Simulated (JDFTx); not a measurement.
## Energy of Li₂S along an even scaling of the cell

System: Li₂S (3 atoms in the cell).
Method: Kohn-Sham DFT of a periodic cell, PBE, PseudoDojo-SR-PBE-0.5-standard, no spin polarisation (JDFTx 1.7.0 (patched build)).

The 7 runs differ only in the geometry, by an even scaling of the cell at fixed fractional positions. The structure derives from an entry of the Crystallography Open Database.

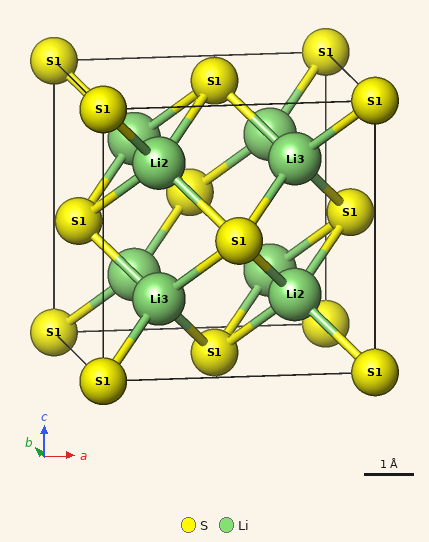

Figure 1. The structure of run 4 (ball-and-stick view of the cell 4 times as large as that of the calculation, set on its symmetry axes, seen slightly off an axis; atoms are numbered from 1 in the order of the input).

### Input of run 4
```
lattice \
    0.0000000000     5.3753259615     5.3753259615 \
    5.3753259615     0.0000000000     5.3753259615 \
    5.3753259615     5.3753259615     0.0000000000
coords-type Lattice
ion S      0.0000000000     0.0000000000     0.0000000000 1
ion Li     0.7500000000     0.7500000000     0.7500000000 1
ion Li     0.2500000000     0.2500000000     0.2500000000 1

ion-species pseudo/S.upf
ion-species pseudo/Li.upf
elec-cutoff 37 296
elec-ex-corr gga-PBE
kpoint-folding 8 8 8
elec-smearing Fermi 0.0018374661
elec-n-bands 11
electronic-SCF nIterations 100 energyDiffThreshold 1e-09
electronic-minimize nIterations 30 energyDiffThreshold 1e-7
forces-output-coords Cartesian

dump-name run.$VAR
dump End Ecomponents EigStats BandEigs Kpoints Forces Stress ElecDensity Dtot KEdensity
```

Command:
```bash
jdftx -c 1 -i Li2S.in -o Li2S.out
```

Run 6 differs from it as follows:
```diff
-    0.0000000000     5.3753259615     5.3753259615 \
-    5.3753259615     0.0000000000     5.3753259615 \
-    5.3753259615     5.3753259615     0.0000000000
+    0.0000000000     5.4460620466     5.4460620466 \
+    5.4460620466     0.0000000000     5.4460620466 \
+    5.4460620466     5.4460620466     0.0000000000
```

### Results, with one run withheld

| run | volume per atom (Å³) | free energy per atom, from the lowest run given (meV) | pressure (GPa) | gap on the mesh (eV) |
| --- | --- | --- | --- | --- |
| 1 | 14.423 | 10.16 | 3.28 | 3.34 |
| 2 | 14.730 | 4.87 | 2.21 | 3.36 |
| 3 | 15.037 | 1.55 | 1.24 | 3.38 |
| 4 | 15.344 | 0.00 | 0.35 | 3.39 |
| 5 | 15.650 | 0.07 | −0.45 | 3.40 |
| 6 | 15.957 | ? | ? | ? |
| 7 | 16.264 | 4.46 | −1.84 | 3.42 |

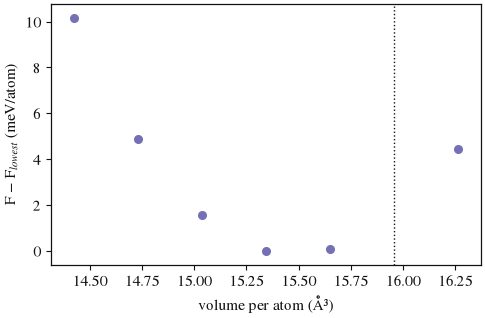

Figure 2. Free energy per atom of the runs given; the dotted line marks run 6.

Estimate the energy of run 6 from the others.

A cubic polynomial in V^(−2/3) (the Birch–Murnaghan form), fitted to the 6 runs given, misses them by under 0.01 meV per atom. With x = V^(−2/3) − 0.16282 Å⁻², it reads F = 0.41926 + 626.39 x + 1.7016e+05 x² − 55533 x³ (meV per atom). At run 6 it gives 1.60 meV per atom, and the run itself gives 1.60. The slope of the fit gives a pressure −dF/dV of −1.16 GPa there, and the run prints −1.18 GPa. The fit has its minimum at 15.482 Å³ per atom, where V d²F/dV² gives 40.6 GPa: the bulk modulus at this level, since symmetry fixes the shape and the positions. The gap on the mesh goes, without turning, from 3.34 eV in run 1 to 3.42 eV in run 7; run 6 has 3.41 eV. These are gaps of this functional on this mesh, which can miss the band edges; they aren't the measured gap.

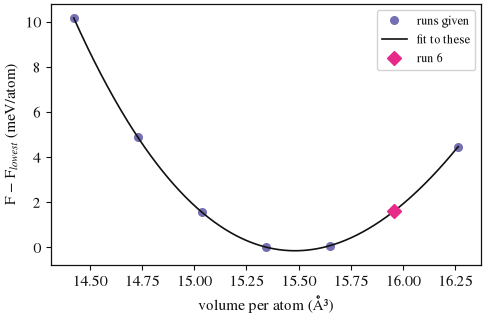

Figure 3. The fit and the withheld run.

### Some lines of the output (run 6)
```
[...]
unit cell volume = 323.056
     Etot =      -24.8162751780216908
        F =      -24.8162751780216908
	HOMO-LUMO gap: +0.125444
	Optical gap  : +0.150325 at state 0 ( [ +0.000000 +0.000000 +0.000000 ] spin 0 )
```

Cost: 7 timed runs behind this (PBE equation of state; inputs of 3 atoms) took 63 to 66 s of wall time each (median 65 s), on one thread of Arm Neoverse V2. The hosts were shared with other jobs, which can slow a run.
